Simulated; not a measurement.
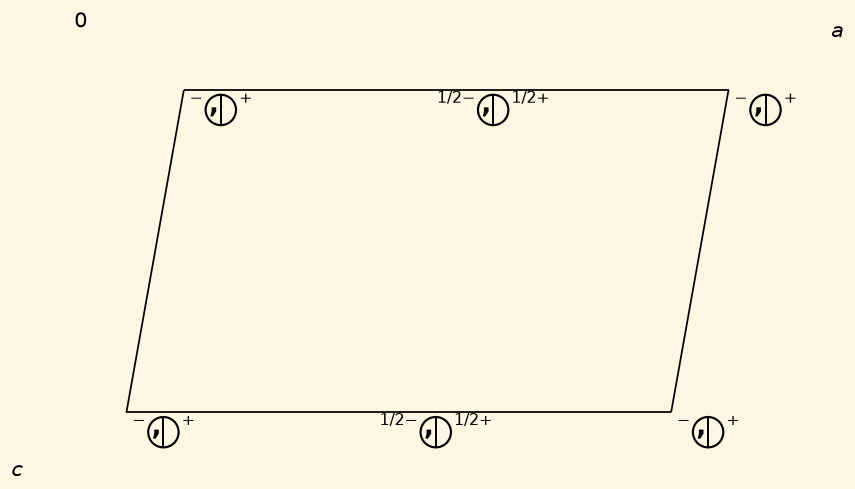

General positions of a space group, projected down b, computed from the operations of a computed or model structure of composition Hf2N2O.

A circle is a general position, a comma marks the mirror image, + and − with a fraction give the height (along the projection axis: ½+ is ½ plus the coordinate, − is its negative), and a split circle stands for two positions above each other.

Identify the space group.

No. 8, Cm; C-centred monoclinic, point group m, 4 general positions a cell.

Write the general positions (in any order).

For each centring vector (0, 0, 0), (1/2, 1/2, 0):
x, y, z
x, −y, z

Run time: the PBEsol single point behind this (15 atoms in its input) needed 88 s on 4 threads of Arm Neoverse V1, with a peak memory of 1.5 GiB. The host was shared, so the time is rough. The program was a development build.
